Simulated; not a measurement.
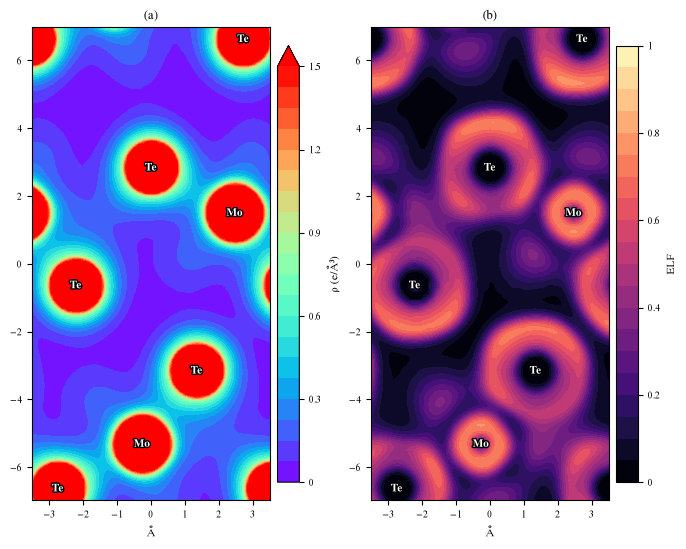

The picture shows: Te2Mo. (a) valence pseudo-density; (b) ELF on the (010) plane of the conventional cell.

Space group P2₁/m (the run itself found Pm); a cell that goes back to a database of computed crystals (as listed there, or changed since), not necessarily the ambient phase; started from the database structure prototype, which need not be the ambient phase; computed without spin polarisation.

Theory: DFT, PBE-D3(BJ), plane waves, PAW.

Core electrons are frozen (PAW), and the valence fields are smoothed inside the atomic spheres.

Interpret the plot.

The plane passes through Te and Mo nuclei.
Te–Mo (2.70 Å): ρ is about 0.44 e/Å³ halfway; the ELF is about 0.45 at the midpoint.
Te–Mo (2.80 Å): ρ at the midpoint is about 0.4 e/Å³; the ELF peaks at about 0.70 between the atoms.
Between the atoms the lowest density in this plane is 0.02 e/Å³.
The features right at Mo lie inside the PAW spheres, where the map follows smoothed inner orbitals and isn't to be read closely.

The PBE-D3(BJ) relaxation behind this (12 atoms in its input) needed 1.9 min (wall time) on 8 threads (processor not recorded). Launch command: `dft run input.yaml --threads 8 --pin off --max-ram 20275MiB --backend cpu --events-out ev --progress --plain --runs-dir out`. The program was a development build.
